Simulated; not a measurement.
Input file:

```
crystal:
  lattice:
    - [0.0, -9.930060726, -9.930060726]
    - [-9.930060726, -9.930060726, 0.0]
    - [-9.930060726, 0.0, -9.930060726]
  atoms:
    - { symbol: Mg, position: [0.6666666667, 0.6666666667, 0.6666666667] }
    - { symbol: Cd, position: [0.6666666667, 0.3333333333, 0.6666666667] }
    - { symbol: Cd, position: [0.6666666667, 0.0, 0.6666666667] }
    - { symbol: Cd, position: [0.6666666667, 0.6666666667, 0.3333333333] }
    - { symbol: Cd, position: [0.6666666667, 0.3333333333, 0.3333333333] }
    - { symbol: Cd, position: [0.6666666667, 0.0, 0.3333333333] }
    - { symbol: Cd, position: [0.6666666667, 0.6666666667, 0.0] }
    - { symbol: Cd, position: [0.6666666667, 0.3333333333, 0.0] }
    - { symbol: Cd, position: [0.6666666667, 0.0, 0.0] }
    - { symbol: Cd, position: [0.3333333333, 0.6666666667, 0.6666666667] }
    - { symbol: Cd, position: [0.3333333333, 0.3333333333, 0.6666666667] }
    - { symbol: Cd, position: [0.3333333333, 0.0, 0.6666666667] }
    - { symbol: Cd, position: [0.3333333333, 0.6666666667, 0.3333333333] }
    - { symbol: Cd, position: [0.3333333333, 0.3333333333, 0.3333333333] }
    - { symbol: Cd, position: [0.3333333333, 0.0, 0.3333333333] }
    - { symbol: Cd, position: [0.3333333333, 0.6666666667, 0.0] }
    - { symbol: Cd, position: [0.3333333333, 0.3333333333, 0.0] }
    - { symbol: Cd, position: [0.3333333333, 0.0, 0.0] }
    - { symbol: Cd, position: [0.0, 0.6666666667, 0.6666666667] }
    - { symbol: Cd, position: [0.0, 0.3333333333, 0.6666666667] }
    - { symbol: Cd, position: [0.0, 0.0, 0.6666666667] }
    - { symbol: Cd, position: [0.0, 0.6666666667, 0.3333333333] }
    - { symbol: Cd, position: [0.0, 0.3333333333, 0.3333333333] }
    - { symbol: Cd, position: [0.0, 0.0, 0.3333333333] }
    - { symbol: Cd, position: [0.0, 0.6666666667, 0.0] }
    - { symbol: Cd, position: [0.0, 0.3333333333, 0.0] }
    - { symbol: Cd, position: [0.0, 0.0, 0.0] }
    - { symbol: Te, position: [0.5833333333, 0.5833333333, 0.5833333333] }
    - { symbol: Te, position: [0.5833333333, 0.25, 0.5833333333] }
    - { symbol: Te, position: [0.5833333333, 0.9166666667, 0.5833333333] }
    - { symbol: Te, position: [0.5833333333, 0.5833333333, 0.25] }
    - { symbol: Te, position: [0.5833333333, 0.25, 0.25] }
    - { symbol: Te, position: [0.5833333333, 0.9166666667, 0.25] }
    - { symbol: Te, position: [0.5833333333, 0.5833333333, 0.9166666667] }
    - { symbol: Te, position: [0.5833333333, 0.25, 0.9166666667] }
    - { symbol: Te, position: [0.5833333333, 0.9166666667, 0.9166666667] }
    - { symbol: Te, position: [0.25, 0.5833333333, 0.5833333333] }
    - { symbol: Te, position: [0.25, 0.25, 0.5833333333] }
    - { symbol: Te, position: [0.25, 0.9166666667, 0.5833333333] }
    - { symbol: Te, position: [0.25, 0.5833333333, 0.25] }
    - { symbol: Te, position: [0.25, 0.25, 0.25] }
    - { symbol: Te, position: [0.25, 0.9166666667, 0.25] }
    - { symbol: Te, position: [0.25, 0.5833333333, 0.9166666667] }
    - { symbol: Te, position: [0.25, 0.25, 0.9166666667] }
    - { symbol: Te, position: [0.25, 0.9166666667, 0.9166666667] }
    - { symbol: Te, position: [0.9166666667, 0.5833333333, 0.5833333333] }
    - { symbol: Te, position: [0.9166666667, 0.25, 0.5833333333] }
    - { symbol: Te, position: [0.9166666667, 0.9166666667, 0.5833333333] }
    - { symbol: Te, position: [0.9166666667, 0.5833333333, 0.25] }
    - { symbol: Te, position: [0.9166666667, 0.25, 0.25] }
    - { symbol: Te, position: [0.9166666667, 0.9166666667, 0.25] }
    - { symbol: Te, position: [0.9166666667, 0.5833333333, 0.9166666667] }
    - { symbol: Te, position: [0.9166666667, 0.25, 0.9166666667] }
    - { symbol: Te, position: [0.9166666667, 0.9166666667, 0.9166666667] }
  host:
    lattice:
      - [0.0, 3.310020242, 3.310020242]
      - [3.310020242, 0.0, 3.310020242]
      - [3.310020242, 3.310020242, 0.0]
    atoms:
      - { symbol: Cd, position: [0.0, 0.0, 0.0] }
      - { symbol: Te, position: [0.25, 0.25, 0.25] }
basis:
  ecutwfc: 420
  xc_grid: 2
kpoints:
  mp_grid: { grid: [2, 2, 2], shift: [0.0, 0.0, 0.0] }
hamiltonian:
  xc: pbe
scf:
  occupations: { method: gaussian, width: 0.02 }
output:
  forces: true
  stress: false
  eigenvalues: true
  charged_corrections: { defect_position: [0.66666667, 0.66666667, 0.66666667] }
  write_density: true
  write_potential: true
  elf: true
  volumetric_format: npy
relax:
  adjacent_minimum: "off"
  f_tol: 0.03
  max_steps: 40
```

Command:

```sh
dft run input.yaml --threads 8 --pin off --max-ram 16384MiB --backend cpu --events-out ev --progress --plain --runs-dir out
```

The fields are those of the run's last geometry, not of the input's.

All numbers below come from DFT PBE, scalar-relativistic, plane waves, PAW.

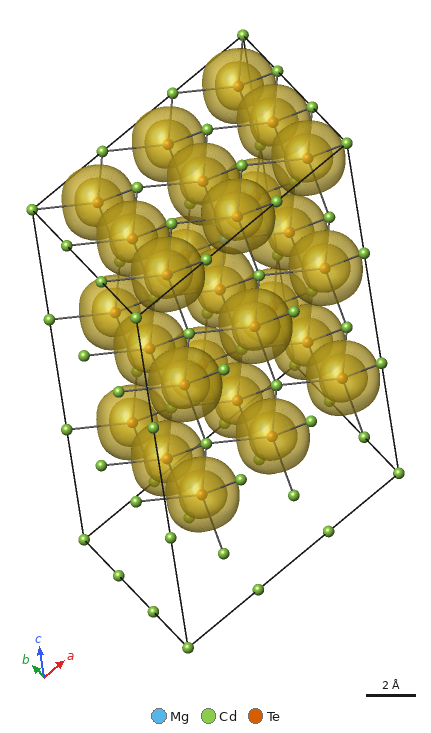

MgCd26Te27 (cell with a defect). Isosurface of the ELF at 0.55 (yellow), seen slightly off an axis. Only the valence region is drawn (cores and ρ < 0.01 e/Å³ removed). Sticks mark near contacts.

Core electrons are frozen (PAW), and the valence fields are smoothed inside the atomic spheres.

Question: Describe the localisation domains.

Answer: The ELF exceeds this value in 27 regions wrapped around Te (the valence shell of each), counted in one cell of 54 atoms. Any copies at cell faces, edges or corners count once. Profiles from the grid: Mg–Te (2.83 Å): the ELF peaks at about 0.85 in the valence shell of Te, 1.4 Å from its nucleus, and is about 0.85 at the midpoint. Cd–Te (2.87 Å): the ELF is about 0.50 at the midpoint and 0.15 at its lowest between the atoms.

Question: Does the calculation give a band gap?

Answer: It is gapped, with a Kohn–Sham gap of 0.63 eV at the computed k-points (the band edges may lie off the mesh, which would make the gap smaller).

Cost: the PBE relaxation behind this (54 atoms in its input) took 2.8 min of wall time on 8 threads of Arm Neoverse V2, with a peak memory of 12 GiB. The machine was shared, and the program was a development build.
